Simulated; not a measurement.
# C: geometry relaxation (part 2 of 3)

Continued. System: C (interface cell, 14 atoms in the cell). Method: DFT PBE+D3(BJ), scalar-relativistic, plane waves, PAW, no spin polarisation; cutoff 420 eV, 15×15×2 k-mesh, Gaussian smearing of 0.1 eV. The structure derives from an entry of the Crystallography Open Database. It belongs to a series of runs on one base structure; here: film shifted by (0.5, 0.5) in the plane.

Geometry of the input (Å; fractional positions):
```
2.4650  0.0000  0.0000
-1.2325  2.1347  0.0000
0.0000  0.0000  19.6551
C  0.0000  0.0000  0.0254
C  0.6667  0.3333  0.0254
C  0.0000  0.0000  0.1969
C  0.3333  0.6667  0.1969
C  0.0000  0.0000  0.3684
C  0.6667  0.3333  0.3684
C  0.0000  0.0000  0.5398
C  0.3333  0.6667  0.5398
C  0.8333  1.1667  0.6101
C  0.1667  1.8333  0.6101
C  1.3333  1.6667  0.7826
C  0.6667  2.3333  0.7826
C  1.8333  2.1667  0.9552
C  1.1667  2.8333  0.9552
```

**Log, continued**
```
relax step  19: F+E_penalty+E_count = -3514.96077512 eV  Δ(F+E_penalty+E_count) = -2.095e-6 eV  max|allowed force component| = 3.317e-2 eV/Å  Δτ_max = 0.0114 Å  P = -0.494 GPa  Ω = 116.283 Å³  energy of the carried Pulay correction = -5.139e-2 eV  fix = [a, b, alpha, beta, gamma]  reactions: a -0.743, b -0.743 GPa; alpha +0.001, beta -0.001, gamma +0.419 GPa/rad  (6 SCF iters, dr2 threshold 6.29e-8 eV, accepted)
SCF 20 converged in 6 iterations: F = -3514.960743 eV  dr2 = 8.08e-9
relax step  20: F+E_penalty+E_count = -3514.96074261 eV  Δ(F+E_penalty+E_count) = +3.251e-5 eV  max|allowed force component| = 3.143e-2 eV/Å  Δτ_max = 0.0176 Å  P = -0.505 GPa  Ω = 116.314 Å³  energy of the carried Pulay correction = -5.151e-2 eV  fix = [a, b, alpha, beta, gamma]  reactions: a -0.744, b -0.744 GPa; alpha -0.000, beta +0.000, gamma +0.413 GPa/rad  (6 SCF iters, dr2 threshold 6.88e-8 eV, accepted)
SCF 21 converged in 8 iterations: F = -3514.961063 eV  dr2 = 2.44e-8
relax step  21: F+E_penalty+E_count = -3514.96106337 eV  Δ(F+E_penalty+E_count) = -3.208e-4 eV  max|allowed force component| = 1.685e-2 eV/Å  Δτ_max = 0.0146 Å  P = -0.475 GPa  Ω = 116.228 Å³  energy of the carried Pulay correction = -5.118e-2 eV  fix = [a, b, alpha, beta, gamma]  reactions: a -0.742, b -0.742 GPa; alpha -0.001, beta +0.001, gamma +0.414 GPa/rad  (8 SCF iters, dr2 threshold 6.17e-8 eV, accepted)
SCF 22 converged in 10 iterations: F = -3515.119302 eV  dr2 = 4.57e-10
relax step  22: F+E_penalty+E_count = -3515.11930152 eV  Δ(F+E_penalty+E_count) = -1.582e-1 eV  max|allowed force component| = 1.682e-2 eV/Å  Δτ_max = 0.0000 Å  P = +0.934 GPa  Ω = 116.228 Å³  fix = [a, b, alpha, beta, gamma]  reactions: a -0.215, b -0.215 GPa; alpha -0.001, beta +0.001, gamma +0.110 GPa/rad  stress off target by 3.23e0 GPa on what of the cell is left free  SCF on the basis re-selected at this cell (its energy is not comparable with the rows above)  (10 SCF iters)
SCF 23 converged in 7 iterations: F = -3515.151321 eV  dr2 = 1.38e-6
relax step  23: F+E_penalty+E_count = -3515.15132081 eV  Δ(F+E_penalty+E_count) = -3.202e-2 eV  max|allowed force component| = 1.827e-2 eV/Å  Δτ_max = 0.0213 Å  P = +0.128 GPa  Ω = 121.281 Å³  energy of the carried Pulay correction = -2.195e-2 eV  fix = [a, b, alpha, beta, gamma]  reactions: a +0.004, b +0.004 GPa; alpha -0.000, beta +0.000, gamma -0.007 GPa/rad  (7 SCF iters, dr2 threshold 1.40e-6 eV, accepted)
SCF 24 converged in 10 iterations: F = -3515.147096 eV  dr2 = 1.84e-7
relax step  24: F+E_penalty+E_count = -3515.14709582 eV  Δ(F+E_penalty+E_count) = +4.225e-3 eV  max|allowed force component| = 7.572e-2 eV/Å  Δτ_max = 0.0672 Å  P = +0.043 GPa  Ω = 121.973 Å³  energy of the carried Pulay correction = -2.544e-2 eV  fix = [a, b, alpha, beta, gamma]  (10 SCF iters, dr2 threshold 3.57e-7 eV, rejected (line search))
SCF 25 converged in 17 iterations: F = -3515.148255 eV  dr2 = 5.59e-10
relax step  25: F+E_penalty+E_count = -3515.14825536 eV  Δ(F+E_penalty+E_count) = +3.065e-3 eV  max|allowed force component| = 1.100e-2 eV/Å  Δτ_max = 0.0199 Å  P = +0.018 GPa  Ω = 122.109 Å³  energy of the carried Pulay correction = -2.614e-2 eV  fix = [a, b, alpha, beta, gamma]  reactions: a +0.036, b +0.036 GPa; alpha -0.001, beta +0.001, gamma -0.025 GPa/rad  (17 SCF iters, accepted)
SCF 26 converged in 16 iterations: F = -3515.140606 eV  dr2 = 9.50e-10
relax step  26: F+E_penalty+E_count = -3515.14060553 eV  Δ(F+E_penalty+E_count) = +7.650e-3 eV  max|allowed force component| = 4.966e-2 eV/Å  Δτ_max = 0.0645 Å  P = -0.063 GPa  Ω = 122.863 Å³  energy of the carried Pulay correction = -3.012e-2 eV  fix = [a, b, alpha, beta, gamma]  (16 SCF iters, rejected (line search))
SCF 27 converged in 16 iterations: F = -3515.148676 eV  dr2 = 1.10e-9
relax step  27: F+E_penalty+E_count = -3515.14867645 eV  Δ(F+E_penalty+E_count) = -4.211e-4 eV  max|allowed force component| = 3.045e-3 eV/Å  Δτ_max = 0.0215 Å  P = +0.018 GPa  Ω = 122.099 Å³  energy of the carried Pulay correction = -2.609e-2 eV  fix = [a, b, alpha, beta, gamma]  reactions: a +0.036, b +0.036 GPa; alpha -0.000, beta +0.000, gamma -0.027 GPa/rad  (16 SCF iters, accepted)
SCF 28 converged in 7 iterations: F = -3515.183696 eV  dr2 = 1.17e-9
relax step  28: F+E_penalty+E_count = -3515.18369557 eV  Δ(F+E_penalty+E_count) = -3.502e-2 eV  max|allowed force component| = 3.041e-3 eV/Å  Δτ_max = 0.0000 Å  P = +0.162 GPa  Ω = 122.099 Å³  fix = [a, b, alpha, beta, gamma]  reactions: a -0.028, b -0.028 GPa; alpha -0.000, beta +0.000, gamma +0.010 GPa/rad  stress off target by 5.43e-1 GPa on what of the cell is left free  SCF on the basis re-selected at this cell (its energy is not comparable with the rows above)  (7 SCF iters)
SCF 29 converged in 7 iterations: F = -3515.180979 eV  dr2 = 4.71e-7
relax step  29: F+E_penalty+E_count = -3515.18097928 eV  Δ(F+E_penalty+E_count) = +2.716e-3 eV  max|allowed force component| = 1.735e-2 eV/Å  Δτ_max = 0.0175 Å  P = +0.034 GPa  Ω = 123.354 Å³  energy of the carried Pulay correction = -4.984e-3 eV  fix = [a, b, alpha, beta, gamma]  reactions: a +0.016, b +0.016 GPa; alpha -0.000, beta +0.000, gamma -0.006 GPa/rad  (7 SCF iters, dr2 threshold 7.36e-7 eV, accepted)
SCF 30 converged in 8 iterations: F = -3515.186417 eV  dr2 = 9.70e-10
relax step  30: F+E_penalty+E_count = -3515.18641683 eV  Δ(F+E_penalty+E_count) = -5.438e-3 eV  max|allowed force component| = 1.736e-2 eV/Å  Δτ_max = 0.0000 Å  P = +0.056 GPa  Ω = 123.354 Å³  fix = [a, b, alpha, beta, gamma]  reactions: a +0.005, b +0.005 GPa; alpha -0.000, beta +0.000, gamma -0.000 GPa/rad  stress off target by 1.57e-1 GPa on what of the cell is left free  SCF on the basis re-selected at this cell (its energy is not comparable with the rows above)  (8 SCF iters)
SCF 31 converged in 8 iterations: F = -3515.185279 eV  dr2 = 5.19e-8
relax step  31: F+E_penalty+E_count = -3515.18527923 eV  Δ(F+E_penalty+E_count) = +1.138e-3 eV  max|allowed force component| = 7.303e-3 eV/Å  Δτ_max = 0.0120 Å  P = +0.020 GPa  Ω = 123.735 Å³  energy of the carried Pulay correction = -1.481e-3 eV  fix = [a, b, alpha, beta, gamma]  reactions: a +0.019, b +0.019 GPa; alpha -0.001, beta +0.001, gamma -0.020 GPa/rad  (8 SCF iters, dr2 threshold 6.15e-8 eV, accepted)
iter 1 solved again at ethr=6.20e-8 eV; its pass at ethr=3.10e-3 eV (dr2=3.47e-5 eV) is discarded
SCF iter   1: F=—  HF=-3515.186580 eV  |F-HF|=—  |Δ(HF+E_count)|=         —  Δρ=2.09e-5  dr2=1.24e-7  ethr=6.20e-8  ⟨swp⟩=5.0  Hψ=48723  notcnv=0  defer=8
preconditioner: auto → Kerker (q_TF=auto, 2.391 Å⁻¹)  [metal: Δε(μ)=0.010 eV  Ē_g=15.722 eV  σ=0.100 eV  W_gap=0.05  n_scr=16 (ndim 8)  ℏωp=25.0 eV  f_vac=0.000  D(μ)=0.42/eV (n_scr^D=4)]
SCF iter   2: F=—  HF=-3515.186591 eV  |F-HF|=—  |Δ(HF+E_count)|=   1.06e-5  Δρ=1.12e-5  dr2=5.32e-8  ethr=2.22e-10  ⟨swp⟩=2.5  Hψ=9524  notcnv=0  defer=14
SCF iter   3: F=—  HF=-3515.186591 eV  |F-HF|=—  |Δ(HF+E_count)|=   1.22e-7  Δρ=1.74e-6  dr2=1.76e-8  ethr=9.51e-11  ⟨swp⟩=3.0  Hψ=9031  notcnv=0  defer=14
SCF iter   4: F=—  HF=-3515.186591 eV  |F-HF|=—  |Δ(HF+E_count)|=   1.76e-9  Δρ=8.64e-7  dr2=1.12e-8  ethr=3.15e-11  ⟨swp⟩=1.0  Hψ=5340  notcnv=0  defer=14
SCF iter   5: F=—  HF=-3515.186591 eV  |F-HF|=—  |Δ(HF+E_count)|=   2.04e-9  Δρ=8.34e-7  dr2=2.89e-9  ethr=2.00e-11  ⟨swp⟩=2.3  Hψ=7651  notcnv=0  defer=14
SCF iter   6: F=—  HF=-3515.186591 eV  |F-HF|=—  |Δ(HF+E_count)|=  7.03e-10  Δρ=3.83e-7  dr2=1.48e-9  ethr=2.25e-12  ⟨swp⟩=21.9  Hψ=27901  notcnv=0
SCF iter   7: F=-3515.186591 eV  HF=-3515.186591 eV  |F-HF|=6.71e-10  |Δ(HF+E_count)|=  2.04e-10  Δρ=3.06e-7  dr2=7.84e-10  ethr=2.25e-12  ⟨swp⟩=7.4  Hψ=14128  notcnv=0
the search or the solves at the SCF's close seem to have found levels that the self-consistency loop had missed (the run counts 2). By its estimate they hold under 1e-12 electrons; where the run keeps them, the occupations were computed again with them
SCF 32 converged in 7 iterations: F = -3515.186591 eV  dr2 = 7.84e-10
relax step  32: F+E_penalty+E_count = -3515.18659070 eV  Δ(F+E_penalty+E_count) = -1.311e-3 eV  max|allowed force component| = 7.305e-3 eV/Å  Δτ_max = 0.0000 Å  P = +0.025 GPa  Ω = 123.735 Å³  fix = [a, b, alpha, beta, gamma]  reactions: a +0.015, b +0.015 GPa; alpha -0.001, beta +0.001, gamma -0.017 GPa/rad  stress off target by 4.47e-2 GPa on what of the cell is left free  SCF on the basis re-selected at this cell (its energy is not comparable with the rows above)  (7 SCF iters)
```

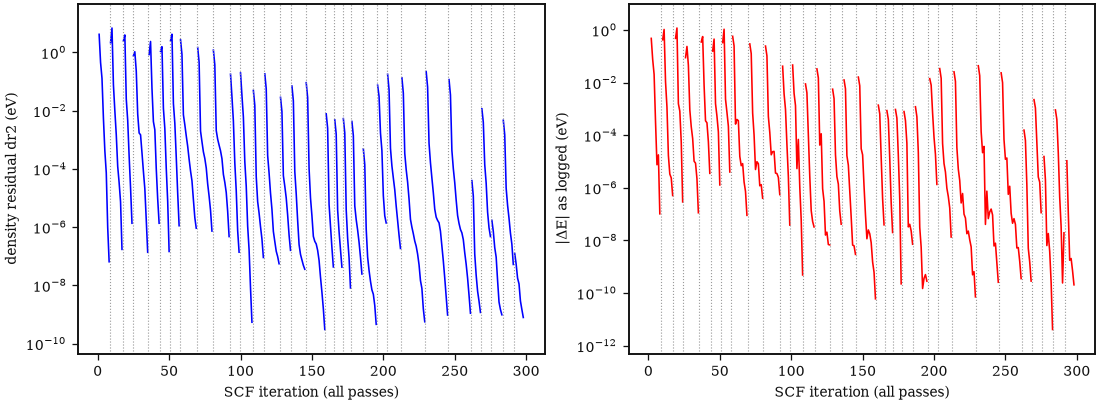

**Figure 1.** Convergence of the self-consistent field: density residual dr2 and size of the energy change against the SCF iteration. The dotted lines part the SCF passes of the relaxation: geometry steps, rejected trials and re-solves on a re-selected basis. The 32 passes take 6 to 17 iterations each, 298 in all.

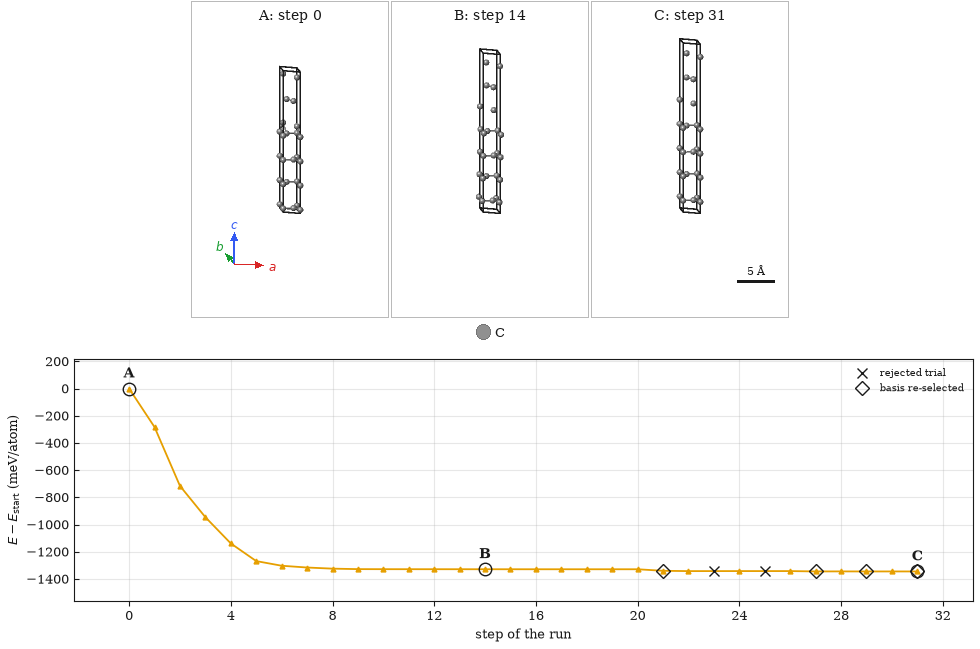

**Figure 2.** Frames of the relaxation (ball-and-stick view of the cell of the calculation, seen slightly off an axis) above the curves, on which the letters mark them (the first geometry is step 0 here and step 1 in the log).

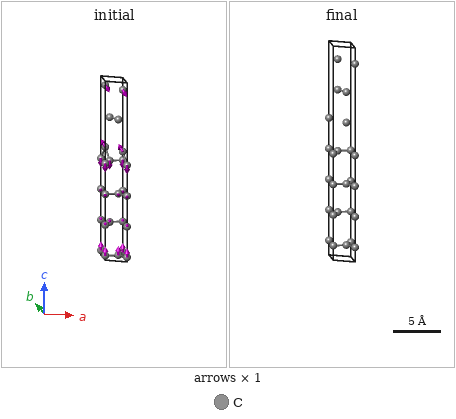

**Figure 3.** Before (left) and after (right) the relaxation, at one scale (ball-and-stick view of the cell of the calculation, seen slightly off an axis). The pink arrows give the displacements (without the part carried along by the change of the cell), at true length. The largest moves relative to the cell, 1.00 Å, are those of 8 atoms (C1, C2, C7, C8 and others). The volume changes by +19.6 %, with a = b stay at 2.465 Å, c 19.655 → 23.515 Å (+19.6 %). Distances before and after: C1–C14 1.553 → 3.645 Å, C2–C13 1.553 → 3.644 Å, C1–C13 1.553 → 3.359 Å. Near contacts open: C1–C13 (1.55 → 3.36 Å), C1–C14 (1.55 → 3.65 Å), C2–C13 (1.55 → 3.64 Å), C7–C10 (1.55 → 3.36 Å). The energy falls by 1345 meV per atom in 27 geometry steps. Largest force component: 9.3 eV/Å at the start, 0.0073 eV/Å at the end. Pressure: 51.96 GPa at the start and 0.02 GPa at the end. The line search rejected the trial steps at points 23, 25 (counted from 0) and went back. 3 further SCFs at an unchanged geometry re-selected the plane-wave basis for the new cell. The energy change given includes the shifts at the re-selections in mid-walk, which come without any move. A last SCF at the same geometry on a re-selected plane-wave basis shifts the energy by −0.1 meV per atom. (Atoms are counted from 1 in the order of the input.)

```
basis re-selected at this cell: Δ(F+E_penalty+E_count) = -1.311e-3 eV, ΔP = +0.005 GPa vs the last step (what re-selecting the basis moved, of the pressure what is left beyond the Pulay correction that the steps carried, after the strain that the cell walked since its last selection, with what the two solves' SCF thresholds leave and, on support functions, any second-order correction that the steps lacked; it is no measure of the basis error at this ecutwfc). This SCF's stress stands 4.47e-2 GPa from its target on what of the cell is left free (relax.cell.stress_tol is 1.50e-1 GPa) and its largest allowed force component is 7.30e-3 eV/Å (relax.f_tol is 2.00e-2 eV/Å): within both
SCF converged after 7 iterations
Free energy (F): -3515.186591 eV
Harris-Foulkes:  -3515.186591 eV  (|F-HF|=6.71e-10)
Internal energy: -3515.184501 eV  (E = F + TS)
E sigma→0 (E₀):  -3515.185546 eV
Entropy (-TS):   -0.002090 eV (-0.149 meV/atom)
Fermi energy:    6.963701 eV
--- Per-component energies (eV) ---
  E_band       = -120.868325
  E_kinetic    = 1273.273139
  E_local      = -2143.194159  (includes V_loc(G=0)·N_el)
  E_nonlocal   = 382.284862
  E_hartree    = 647.236744
  E_xc         = -672.286491
  E_vxc        = -832.435580  (∫ρ·V_xc dr)
  E_paw        = -1390.833706  (= ΣΔE_a)
  E_vpaw       = -95.270413  (= ΣTr[D̂ρ^β])
  E_aug_tail   = 0.000106  (compensation charges beyond the density's cutoff)
  E_ewald      = -1609.479180
  E_disp       = -2.185815  (pairwise vdW)
  E_smearing   = -0.002090  (= −TS)
  E_closure    = -0.000000  (closes the sum)
  Σ components = -3515.186591   (vs F -3515.186591, Δ=0.00e0)
--- Forces (eV/Å), atoms counted from 1 ---
  atom   1  C     -0.00729443     0.00421144     0.00078416
  atom   2  C      0.00716761    -0.00413822    -0.00132271
  atom   3  C      0.00020515    -0.00011844    -0.00028014
  atom   4  C     -0.00085191     0.00049185    -0.00080423
  atom   5  C     -0.00020480     0.00011824     0.00036399
  atom   6  C      0.00085102    -0.00049134     0.00091679
  atom   7  C      0.00730460    -0.00421731    -0.00093906
  atom   8  C     -0.00717677     0.00414351     0.00111673
  atom   9  C     -0.00032135     0.00018553    -0.00346891
  atom  10  C      0.00008266    -0.00004772     0.00222485
  atom  11  C     -0.00004054     0.00002340    -0.00220635
  atom  12  C      0.00004013    -0.00002317     0.00215384
  atom  13  C     -0.00007319     0.00004226    -0.00213180
  atom  14  C      0.00031179    -0.00018001     0.00359311
  max |Σ_I F_I| component: 2.46e-7 eV/Å
--- Stress (GPa, compression-positive) ---
        0.011312       0.006549      -0.000971
        0.006549       0.018875       0.000561
       -0.000971       0.000561       0.044650
  P = ⅓ Tr σ = 0.0249 GPa (0.249 kbar)
--- Band table (eV; the first three rows and the last of 128) ---
  k-point 0: bands = ["-12.6845", "-12.6321", "-12.6305", "-12.5080", "-12.5067", "-12.4028", "-12.4027", "-1.4663", "-1.4599", "-0.8751", "-0.8686", "-0.0292", "-0.0233", "0.4092", "3.9471", "3.9476", "3.9476", "3.9498", "3.9530", "3.9536", "3.9540", "3.9556", "3.9603", "3.9611", "3.9613", "3.9633", "3.9645", "3.9659", "11.2451", "12.1942", "12.2044", "14.5201", "14.5359", "15.3103", "15.3116", "15.3120", "15.3132", "15.3265", "15.3272", "15.3275", "15.3298", "15.3481"]
  k-point 1: bands = ["-12.6719", "-12.6692", "-12.5744", "-12.5725", "-12.4467", "-12.4456", "-12.3871", "-1.5447", "-1.2312", "-1.2256", "-0.4489", "-0.4425", "0.2878", "0.2928", "3.9465", "3.9475", "3.9497", "3.9503", "3.9515", "3.9516", "3.9571", "3.9577", "3.9588", "3.9590", "3.9629", "3.9641", "3.9645", "3.9655", "11.4905", "11.4989", "13.2468", "13.2597", "15.3086", "15.3099", "15.3174", "15.3186", "15.3194", "15.3211", "15.3378", "15.3387", "15.3399", "15.3406"]
```

Timing: the PBE+D3(BJ) cell relaxation behind this (14 atoms in its input) needed 9.3 min on 2 threads (processor not recorded). Command: `dft run input.yaml --threads 2 --pin off --max-ram 6144MiB --backend cpu --events-out ev --progress --plain --runs-dir out`. The program was a development build.
